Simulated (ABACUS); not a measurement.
# Run report: PbTe, geometry relaxation (part 2 of 2)

Continued. System: PbTe (Pm-3m, 2 atoms in the cell). Method: Kohn-Sham DFT of a periodic cell, TPSS, SG15 ONCV 1.2 PBE, no spin polarisation (ABACUS 3.10.1); cutoff 1306.15 eV, 4×4×4 k-mesh, fermi-dirac of 0.05 eV. The structure derives from a Materials Project entry.

Geometry of the input (Å; fractional positions):
```
4.0023  0.0000  0.0000
0.0000  4.0023  0.0000
0.0000  0.0000  4.0023
Pb 0.0000  0.0000  0.0000
Te 0.5000  0.5000  0.5000
```

Log, continued:
```
----------------------------------------------------------
 E_KohnSham     -287.2840348812      -3908.6998188156
 E_Harris       -287.5318271066      -3912.0712050012
 E_Fermi        0.7949224003         10.8154741121
----------------------------------------------------------

 PW ALGORITHM --------------- ION=   1  ELEC=   6--------------------------------

 Density error is 1.99125958742e-05
                          Error Threshold = 5.99816819428e-06
----------------------------------------------------------
     Energy           Rydberg                 eV
----------------------------------------------------------
 E_KohnSham     -287.2843468211      -3908.7040629745
 E_Harris       -287.2782158854      -3908.6206473150
 E_Fermi        0.7932724373         10.7930252134
----------------------------------------------------------

 PW ALGORITHM --------------- ION=   1  ELEC=   7--------------------------------

 Density error is 1.8295700335e-05
                          Error Threshold = 6.63753195807e-08
----------------------------------------------------------
     Energy           Rydberg                 eV
----------------------------------------------------------
 E_KohnSham     -287.2843455187      -3908.7040452556
 E_Harris       -287.2615898559      -3908.3944385795
 E_Fermi        0.7932235964         10.7923606992
----------------------------------------------------------

 PW ALGORITHM --------------- ION=   1  ELEC=   8--------------------------------

 Density error is 2.53910069478e-06
                          Error Threshold = 6.09856677832e-08
----------------------------------------------------------
     Energy           Rydberg                 eV
----------------------------------------------------------
 E_KohnSham     -287.2843458583      -3908.7040498760
 E_Harris       -287.2753531355      -3908.5816976048
 E_Fermi        0.7933399950         10.7939443832
----------------------------------------------------------

 PW ALGORITHM --------------- ION=   1  ELEC=   9--------------------------------

 Density error is 4.84754983202e-08
                          Error Threshold = 8.46366898262e-09
----------------------------------------------------------
     Energy           Rydberg                 eV
----------------------------------------------------------
 E_KohnSham     -287.2843463415      -3908.7040564505
 E_Harris       -287.2859532154      -3908.7259190903
 E_Fermi        0.7934137845         10.7949483407
----------------------------------------------------------

 PW ALGORITHM --------------- ION=   1  ELEC=  10--------------------------------

 Density error is 5.58888047487e-09
                          Error Threshold = 1.61584994401e-10
----------------------------------------------------------
     Energy           Rydberg                 eV
----------------------------------------------------------
 E_KohnSham     -287.2843463467      -3908.7040565213
 E_KS(sigma->0) -287.2835477124      -3908.6931905431
 E_Harris       -287.2849193596      -3908.7118527609
 E_band         -19.0928447437       -259.7714795431
 E_one_elec     -99.3333025665       -1351.4989160626
 E_Hartree      61.1892045238        832.5218376108
 E_xc           -32.0717922988       -436.3591203362
 E_Ewald        -217.0668587365      -2953.3461257770
 E_entropy(-TS) -0.0015972688        -0.0217319563
 E_descf        0.0000000000         0.0000000000
 E_exx          0.0000000000         0.0000000000
 E_Fermi        0.7934074611         10.7948623070
----------------------------------------------------------

 charge density convergence is achieved
 final etot is -3908.7040565 eV
 EFERMI = 10.794862307 eV

 STATE ENERGY(eV) AND OCCUPATIONS    NSPIN == 1
[... levels at 3 further k points ...]

------------------------------------------------------------------------------------------
 TOTAL-FORCE (eV/Angstrom)
------------------------------------------------------------------------------------------
                       Pb1         0.0000000000         0.0000000000         0.0000000000
                       Te1         0.0000000000         0.0000000000         0.0000000000
------------------------------------------------------------------------------------------

----------------------------------------------------------------
 TOTAL-STRESS (KBAR)
----------------------------------------------------------------
        -5.2989068043         0.0000000000        -0.0000000000
         0.0000000000        -5.2989068043         0.0000000000
        -0.0000000000         0.0000000000        -5.2989068043
----------------------------------------------------------------
 TOTAL-PRESSURE: -5.298907 KBAR

 Largest gradient in force is 0.000000 eV/A.
 Threshold is 0.020000 eV/A.

 Largest gradient in stress is 5.298907 kbar.
 Threshold is 0.500000 kbar.

 Relaxation is not converged yet!
CARTESIAN COORDINATES ( UNIT =       1.889726124600 Bohr ).
    atom                   x                   y                   z     mag                  vx                  vy                  vz
tauc_Pb1            0.0000000000        0.0000000000        0.0000000000  0.0000        0.0000000000        0.0000000000        0.0000000000
tauc_Te1            1.9905358660        1.9905358660        1.9905358660  0.0000        0.0000000000        0.0000000000        0.0000000000

                          Volume (Bohr^3) = 425.791130
                             Volume (A^3) = 63.095660

 Lattice vectors: (Cartesian coordinate: in unit of a_0)
            +3.981072           -0.000000           -0.000000
            -0.000000           +3.981072           +0.000000
            -0.000000           +0.000000           +3.981072
 Reciprocal vectors: (Cartesian coordinate: in unit of 2 pi/a_0)
            +0.251189           +0.000000           +0.000000
            +0.000000           +0.251189           -0.000000
            +0.000000           -0.000000           +0.251189

 -------------------------------------------
 STEP OF RELAXATION : 2
 -------------------------------------------

[... set-up of the moved cell ...]

 PW ALGORITHM --------------- ION=   2  ELEC=   1--------------------------------
 Notice: Threshold on eigenvalues was too large.
 hsover_error=0.300000 > DRHO=0.000131
 Origin diag ethr = 0.010000
 New diag ethr = 0.000000

 Density error is 0.000123993507
                          Error Threshold = 0.000000435209
----------------------------------------------------------
     Energy           Rydberg                 eV
----------------------------------------------------------
 E_KohnSham     -287.2843236762      -3908.7037480730
 E_Harris       -287.2804653643      -3908.6512530461
 E_Fermi        0.8112350556         11.0374191739
----------------------------------------------------------

[... 4 further cycles ...]
 PW ALGORITHM --------------- ION=   2  ELEC=   6--------------------------------

 Density error is 0.000000002229
                          Error Threshold = 0.000000000178
----------------------------------------------------------
     Energy           Rydberg                 eV
----------------------------------------------------------
 E_KohnSham     -287.2844439971      -3908.7053851223
 E_KS(sigma->0) -287.2836109292      -3908.6940506528
 E_Harris       -287.2846179400      -3908.7077517372
 E_band         -18.5801274737       -252.7956032087
 E_one_elec     -97.5224808019       -1326.8614220009
 E_Hartree      60.5509187448        823.8375140649
 E_xc           -32.0876003187       -436.5741994816
 E_Ewald        -218.2236154856      -2969.0846087657
 E_entropy(-TS) -0.0016661357        -0.0226689390
 E_descf        0.0000000000         0.0000000000
 E_exx          0.0000000000         0.0000000000
 E_Fermi        0.8112909389         11.0381795053
----------------------------------------------------------

 charge density convergence is achieved
 final etot is -3908.70538512229 eV
 EFERMI = 11.03817950532 eV

 STATE ENERGY(eV) AND OCCUPATIONS    NSPIN == 1
[... levels at 3 further k points ...]

------------------------------------------------------------------------------------------
 TOTAL-FORCE (eV/Angstrom)
------------------------------------------------------------------------------------------
                       Pb1         0.0000000000         0.0000000000         0.0000000000
                       Te1         0.0000000000         0.0000000000         0.0000000000
------------------------------------------------------------------------------------------

----------------------------------------------------------------
 TOTAL-STRESS (KBAR)
----------------------------------------------------------------
         1.1069877560         0.0000000000        -0.0000000000
         0.0000000000         1.1069877560         0.0000000000
        -0.0000000000         0.0000000000         1.1069877560
----------------------------------------------------------------
 TOTAL-PRESSURE: 1.106988 KBAR

 Largest gradient in force is 0.000000 eV/A.
 Threshold is 0.020000 eV/A.

 Largest gradient in stress is 1.106988 kbar.
 Threshold is 0.500000 kbar.

 Relaxation is not converged yet!
CARTESIAN COORDINATES ( UNIT =       1.889726124600 Bohr ).
    atom                   x                   y                   z     mag                  vx                  vy                  vz
tauc_Pb1            0.0000000000        0.0000000000        0.0000000000  0.0000        0.0000000000        0.0000000000        0.0000000000
tauc_Te1            1.9923687763        1.9923687763        1.9923687763  0.0000        0.0000000000        0.0000000000        0.0000000000

                          Volume (Bohr^3) = 426.968434
                             Volume (A^3) = 63.270119

 Lattice vectors: (Cartesian coordinate: in unit of a_0)
            +3.984738           -0.000000           -0.000000
            -0.000000           +3.984738           +0.000000
            -0.000000           +0.000000           +3.984738
 Reciprocal vectors: (Cartesian coordinate: in unit of 2 pi/a_0)
            +0.250958           +0.000000           +0.000000
            +0.000000           +0.250958           -0.000000
            +0.000000           -0.000000           +0.250958

 -------------------------------------------
 STEP OF RELAXATION : 3
 -------------------------------------------

[... set-up of the moved cell ...]

 PW ALGORITHM --------------- ION=   3  ELEC=   1--------------------------------
 Notice: Threshold on eigenvalues was too large.
 hsover_error=0.300000 > DRHO=0.000240
 Origin diag ethr = 0.010000
 New diag ethr = 0.000001

 Density error is 0.000238474588
                          Error Threshold = 0.000000798546
----------------------------------------------------------
     Energy           Rydberg                 eV
----------------------------------------------------------
 E_KohnSham     -287.2843500040      -3908.7041062805
 E_Harris       -287.2486737726      -3908.2187062510
 E_Fermi        0.8078580204         10.9914722522
----------------------------------------------------------

[... 3 further cycles ...]
 PW ALGORITHM --------------- ION=   3  ELEC=   5--------------------------------

 Density error is 0.000000003188
                          Error Threshold = 0.000000000096
----------------------------------------------------------
     Energy           Rydberg                 eV
----------------------------------------------------------
 E_KohnSham     -287.2844484022      -3908.7054450575
 E_KS(sigma->0) -287.2836210653      -3908.6941885610
 E_Harris       -287.2845442445      -3908.7067490581
 E_band         -18.6694912978       -254.0114604109
 E_one_elec     -97.8366081111       -1331.1353433038
 E_Hartree      60.6615264879        825.3424096130
 E_xc           -32.0848547903       -436.5368446505
 E_Ewald        -218.0228573149      -2966.3531537231
 E_entropy(-TS) -0.0016546739        -0.0225129931
 E_descf        0.0000000000         0.0000000000
 E_exx          0.0000000000         0.0000000000
 E_Fermi        0.8081845947         10.9959155239
----------------------------------------------------------

 charge density convergence is achieved
 final etot is -3908.70544505753 eV
 EFERMI = 10.99591552393 eV

 STATE ENERGY(eV) AND OCCUPATIONS    NSPIN == 1
 1/3 kpoint (Cartesian) = 0.00000 0.00000 0.00000 (6931 pws)
       1     -25.103205       0.031250
       2     -25.103205       0.031250
       3     -25.100474       0.031250
       4     -25.100474       0.031250
       5     -25.100474       0.031250
       6      -6.222370       0.031250
       7      -6.222370       0.031250
       8      -6.126991       0.031250
       9      -6.126991       0.031250
      10      -6.126991       0.031250
      11      -1.479326       0.031250
      12       4.054856       0.031250
      13       9.308890       0.031250
      14       9.308890       0.031250
      15       9.308890       0.031250
      16      14.960540       0.000000
      17      14.960540       0.000000
      18      16.259564       0.000000
      19      16.259564       0.000000

 2/3 kpoint (Cartesian) = 0.06274 0.00000 0.00000 (6896 pws)
       1     -25.103150       0.187500
       2     -25.101009       0.187500
       3     -25.101009       0.187500
       4     -25.100907       0.187500
       5     -25.100421       0.187500
       6      -6.220484       0.187500
       7      -6.184738       0.187500
       8      -6.140942       0.187500
       9      -6.140942       0.187500
      10      -6.126075       0.187500
      11      -0.981925       0.187500
      12       3.069321       0.187500
      13       9.187800       0.187500
      14       9.856650       0.187500
      15       9.856650       0.187500
      16      13.515185       0.000000
      17      14.884339       0.000000
      18      14.884339       0.000000
      19      15.421422       0.000000

 3/3 kpoint (Cartesian) = 0.12548 0.00000 0.00000 (6848 pws)
       1     -25.103096       0.093750
       2     -25.101544       0.093750
       3     -25.101544       0.093750
       4     -25.100368       0.093750
       5     -25.098609       0.093750
       6      -6.218593       0.093750
       7      -6.154811       0.093750
       8      -6.154811       0.093750
       9      -6.147287       0.093750
      10      -6.125155       0.093750
      11      -0.087460       0.093750
      12       1.682195       0.093750
      13      10.098261       0.093750
      14      10.757086       0.092967
      15      10.757086       0.092967
      16      11.104025       0.009675
      17      13.298818       0.000000
      18      13.298818       0.000000
      19      16.367770       0.000000

------------------------------------------------------------------------------------------
 TOTAL-FORCE (eV/Angstrom)
------------------------------------------------------------------------------------------
                       Pb1         0.0000000000         0.0000000000         0.0000000000
                       Te1         0.0000000000         0.0000000000         0.0000000000
------------------------------------------------------------------------------------------

----------------------------------------------------------------
 TOTAL-STRESS (KBAR)
----------------------------------------------------------------
         0.0041838598         0.0000000000        -0.0000000000
         0.0000000000         0.0041838598         0.0000000000
        -0.0000000000         0.0000000000         0.0041838598
----------------------------------------------------------------
 TOTAL-PRESSURE: 0.004184 KBAR

 Largest gradient in force is 0.000000 eV/A.
 Threshold is 0.020000 eV/A.

 Largest gradient in stress is 0.004184 kbar.
 Threshold is 0.500000 kbar.

 Relaxation is converged!

 --------------------------------------------
 !FINAL_ETOT_IS -3908.7054450575287774 eV
 --------------------------------------------
```

Trajectory as extended XYZ (Å, eV, eV/Å), 3 frames, from step=0 to step=2:
```
2
Lattice="4.0023 0.0000 0.0000 0.0000 4.0023 0.0000 0.0000 0.0000 4.0023" Properties=species:S:1:pos:R:3:forces:R:3 step=0 energy=-3908.70406 pressure_GPa=-0.53
Pb    0.0000    0.0000    0.0000    0.0000   0.0000   0.0000
Te    2.0011    2.0011    2.0011    0.0000   0.0000   0.0000
2
Lattice="3.9811 -0.0000 -0.0000 -0.0000 3.9811 0.0000 -0.0000 0.0000 3.9811" Properties=species:S:1:pos:R:3:forces:R:3 step=1 energy=-3908.70539 pressure_GPa=0.11
Pb    0.0000    0.0000    0.0000    0.0000   0.0000   0.0000
Te    1.9905    1.9905    1.9905    0.0000   0.0000   0.0000
2
Lattice="3.9847 -0.0000 -0.0000 -0.0000 3.9847 0.0000 -0.0000 0.0000 3.9847" Properties=species:S:1:pos:R:3:forces:R:3 step=2 energy=-3908.70545 pressure_GPa=0.00
Pb    0.0000    0.0000    0.0000    0.0000   0.0000   0.0000
Te    1.9924    1.9924    1.9924    0.0000   0.0000   0.0000
```

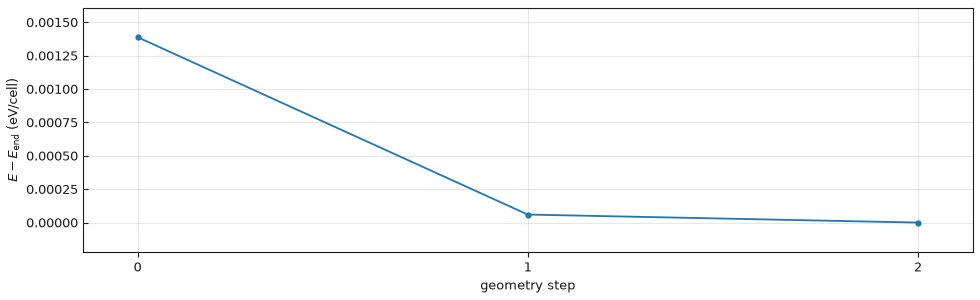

**Figure 1.** Progress of the relaxation, step by step (steps are counted from 0). Over 2 geometry steps the energy falls by 1.4 meV per cell of the calculation. All forces vanish by symmetry, so only the cell relaxes. Pressure: −0.53 GPa at the start and 0.00 GPa at the end. The atoms keep their places relative to the cell (all moves are under 0.005 Å). Cell: a = b = c 4.002 → 3.985 Å (−0.4 %). Volume −1.3 %. Among the contacts that change: Pb1–Te2 3.466 → 3.451 Å. The space group stays Pm-3m (No. 221). (Atoms are counted from 1 in the order of the input.)

Launch command: `OMP_NUM_THREADS=1 mpirun -np 4 abacus > log`.
